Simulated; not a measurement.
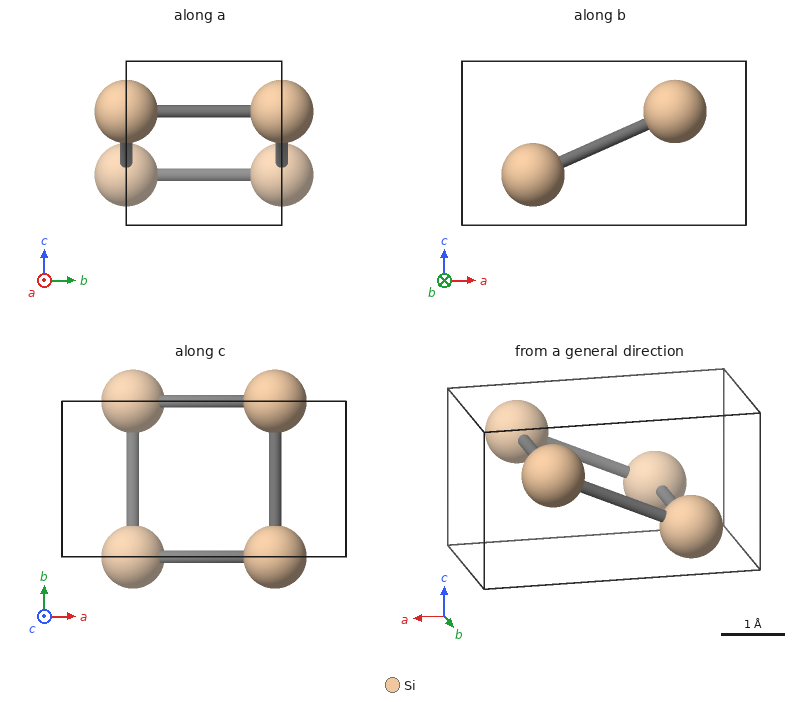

The image is a ball-and-stick drawing of a crystal, viewed along the a axis, along the b axis, along the c axis and from a general direction. Lines trace the edges of the conventional unit cell.

Edges and angles: a = 4.554 Å, b = 2.494 Å, c = 2.629 Å, α = 90.00°, β = 90.00°, γ = 90.00°.

Connected in the drawing: Si–Si up to 2.58 Å (cut-off distances).

How many atoms are there in one cell?

Answer. 2 (silicon), counting shared atoms by their share.

Name the space group.

Answer. Pmma (No. 51), with Si on 2e.

The cell started as a structure listed in the Materials Project. The cell was then strained or its atoms displaced on purpose. The program was used for an electronic-structure calculation on it.

Run time: the r2SCAN single point behind this (2 atoms in its input) took 13 s (wall time) on 2 threads of Intel Xeon Platinum 8488C (Sapphire Rapids), with a peak memory of 0.79 GiB. The host was shared, and the program was a development build.
